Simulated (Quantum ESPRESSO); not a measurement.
## Energy of LiTiTe2 along an even scaling of the cell

System: LiTiTe2 (P-3m1, 4 atoms in the cell).
Method: Kohn-Sham DFT of a periodic cell, PBE, SSSP 1.3 efficiency PBE, no spin polarisation (Quantum ESPRESSO 7.5).

The 7 runs differ only in the geometry, by an even scaling of the cell at fixed fractional positions. The structure derives from a Materials Project entry.

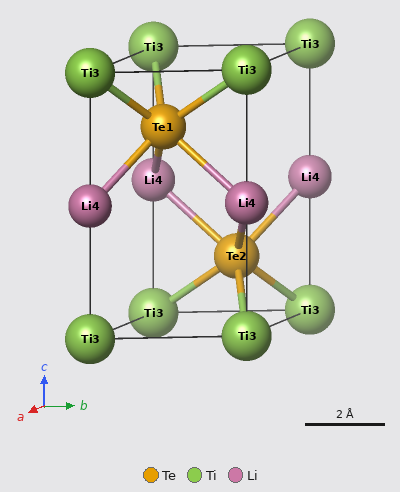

Figure 1. The structure of run 4 (ball-and-stick view of the cell of the calculation, seen slightly off an axis; atoms are numbered from 1 in the order of the input).

## Input of run 4
```
&CONTROL
  calculation = 'scf'
  prefix = 'pwscf'
  outdir = './tmp'
  pseudo_dir = './pseudo'
  tprnfor = .true.
  tstress = .true.
  disk_io = 'nowf'
/
&SYSTEM
  ibrav = 0
  nat = 4
  ntyp = 3
  ecutwfc = 55
  ecutrho = 440
  nbnd = 21
  occupations = 'smearing'
  smearing = 'fd'
  degauss = 0.00367493
/
&ELECTRONS
  conv_thr = 8d-10
  electron_maxstep = 120
  mixing_beta = 0.5
/
ATOMIC_SPECIES
Te   127.6000 Te_pbe_v1.uspp.F.UPF
Ti    47.8670 ti_pbe_v1.4.uspp.F.UPF
Li     6.9400 li_pbe_v1.4.uspp.F.UPF
CELL_PARAMETERS angstrom
   4.0021455302    0.0000000000    0.0000000000
  -2.0010727651    3.4659596988    0.0000000000
   0.0000000000    0.0000000000    6.8785479800
ATOMIC_POSITIONS crystal
Te     0.6666666667    0.3333333333    0.7613636500
Te     0.3333333333    0.6666666667    0.2386363500
Ti     0.0000000000    0.0000000000    0.0000000000
Li     0.0000000000    0.0000000000    0.5000000000
K_POINTS automatic
8 8 4 0 0 0
```

Command:
```bash
OMP_NUM_THREADS=1 pw.x -in pw.in > pw.out
```

Lattice vectors (Å) and fractional positions of run 4:
```
   4.002146    0.000000    0.000000
  -2.001073    3.465960    0.000000
   0.000000    0.000000    6.878548
Te  0.666667  0.333333  0.761364
Te  0.333333  0.666667  0.238636
Ti  0.000000  0.000000  0.000000
Li  0.000000  0.000000  0.500000
```

Run 3 differs from it as follows:
```diff
-   4.0021455302    0.0000000000    0.0000000000
-  -2.0010727651    3.4659596988    0.0000000000
-   0.0000000000    0.0000000000    6.8785479800
+   3.9752846838    0.0000000000    0.0000000000
+  -1.9876423419    3.4426975234    0.0000000000
+   0.0000000000    0.0000000000    6.8323818374
```

## Results, with one run withheld

```csv
run,volume per atom (Å³),"free energy per atom, from the lowest run given (meV)",pressure (GPa)
1,22.422,7.96,2.84
2,22.899,1.58,1.47
3,23.376,?,?
4,23.854,0.00,−0.86
5,24.331,4.06,−1.85
6,24.808,10.92,−2.74
7,25.285,20.29,−3.55
```

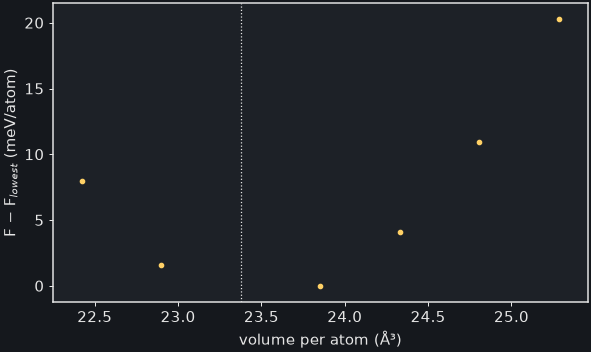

Figure 2. Free energy per atom of the runs given; the dotted line marks run 3.

Fit the runs given and predict run 3.

A cubic polynomial in V^(−2/3) (the Birch–Murnaghan form), fitted to the 6 runs given, misses them by under 0.01 meV per atom. With x = V^(−2/3) − 0.12053 Å⁻², it reads F = 0.24873 − 1772.5 x + 6.1688e+05 x² + 6.8341e+05 x³ (meV per atom). At run 3 it gives −0.94 meV per atom, and the run itself gives −0.95. The slope of the fit gives a pressure −dF/dV of 0.25 GPa there, and the run prints 0.24 GPa. The fit has its minimum at 23.478 Å³ per atom, where V d²F/dV² gives 55.9 GPa. Cell shape and fractional positions are held, so this is the stiffness under even scaling; the relaxed bulk modulus wasn't computed.

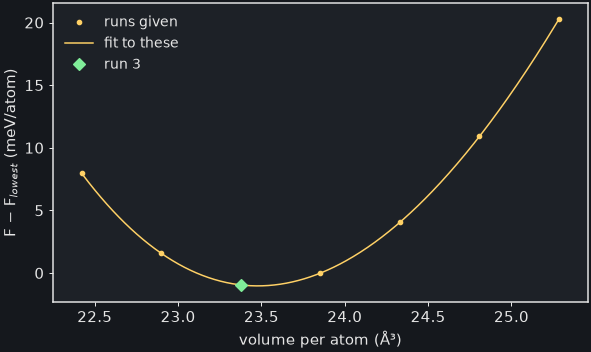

Figure 3. The fit and the withheld run.

## Some lines of the output (run 3)
```
[...]
     total energy              =    -186.83437274 Ry
     total energy              =    -186.48758298 Ry
     total energy              =    -186.95916380 Ry
     total energy              =    -186.96242873 Ry
     total energy              =    -186.96331238 Ry
     total energy              =    -186.96343727 Ry
     total energy              =    -186.96344007 Ry
     total energy              =    -186.96344333 Ry
     total energy              =    -186.96344359 Ry
     the Fermi energy is     7.7416 ev
!    total energy              =    -186.96344360 Ry
     The total energy is F=E-TS. E is the sum of the following terms:
     Computing stress (Cartesian axis) and pressure
          total   stress  (Ry/bohr**3)                   (kbar)     P=        2.39
```

Notes on the run: negative rho.

Timing: 7 timed runs behind this (PBE single point; inputs of 4 atoms) took 58 to 75 s of wall time each (median 62 s), on one thread of Arm Neoverse V2. The hosts were shared with other jobs, which can slow a run.
